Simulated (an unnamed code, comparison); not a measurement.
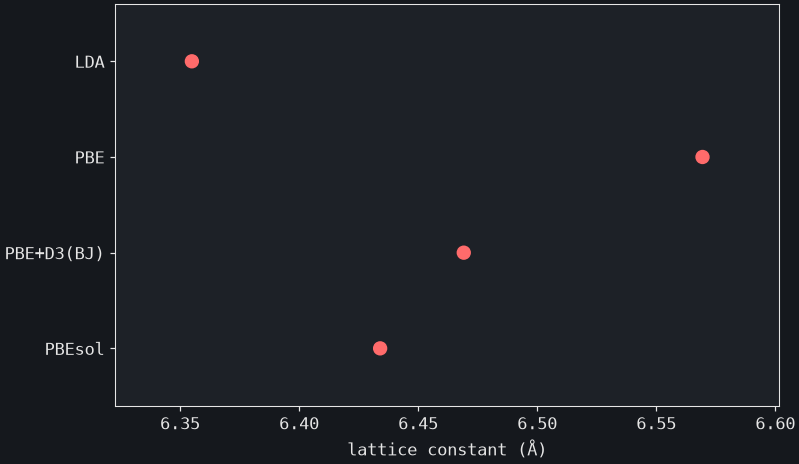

The plot gives the lattice constant a (I-42d, standard setting) of AgInTe₂ (chalcopyrite), space group I-42d (No. 122) by several levels of theory; the measured value is left out.

How it was computed, with the unnamed code: density functional and related methods for the ideal system with static nuclei, beside a published experiment.

The measurement: powder X-ray diffraction, Rietveld; melt-grown, annealed at 400 C, powdered.

Settings: LDA: 420 eV, k mesh 8×8×8, own relaxed cell; PBE: 420 eV, k mesh 8×8×8, own relaxed cell; PBE+D3(BJ): 420 eV, k mesh 8×8×8, own relaxed cell; PBEsol: 420 eV, k mesh 8×8×8, own relaxed cell.

> What does the experiment give, and which level comes nearest?

The measured value is 6.45741 ± 0.00006 Å. Nearest: PBE+D3(BJ). From nearest to farthest: PBE+D3(BJ) 6.469 (+0.2 %); PBEsol 6.434 (−0.4 %); LDA 6.355 (−1.6 %); PBE 6.569 (+1.7 %) (values in Å). The measurement lies within the span of the levels: LDA falls short and PBE overshoots, the usual pattern of over- and underbinding.

Caveats: about the measurement and the calculation: same quantity, phase and setting; measured on powder at unstated temperature, computed with static nuclei.

Notes kept with the whole set of runs made for this paper; some concern runs or levels that aren't shown here:
- Cells, moduli and phonons were computed without spin-orbit coupling.
- The levels differ in their occupations: smearing of 0.1 eV for LDA, PBE+D3(BJ), PBEsol; smearing of 0.15 eV for PBE.

Wall-clock times with 8 atoms in the input, where recorded: PBE cell relaxation, 2.6 min; PBEsol cell relaxation, 3.4 min; PBE+D3(BJ) cell relaxation, 3.5 min; LDA cell relaxation, 3.8 min. They ran on 4 threads of Arm Neoverse V1 or Intel Xeon at 2.7 GHz. Launch command: `dft run input.yaml --threads 4 --pin off --max-ram 10240MiB --backend cpu --events-out ev --progress --plain --runs-dir out`. This isn't a like-for-like benchmark. The hosts were shared, and the unnamed code was a development build.
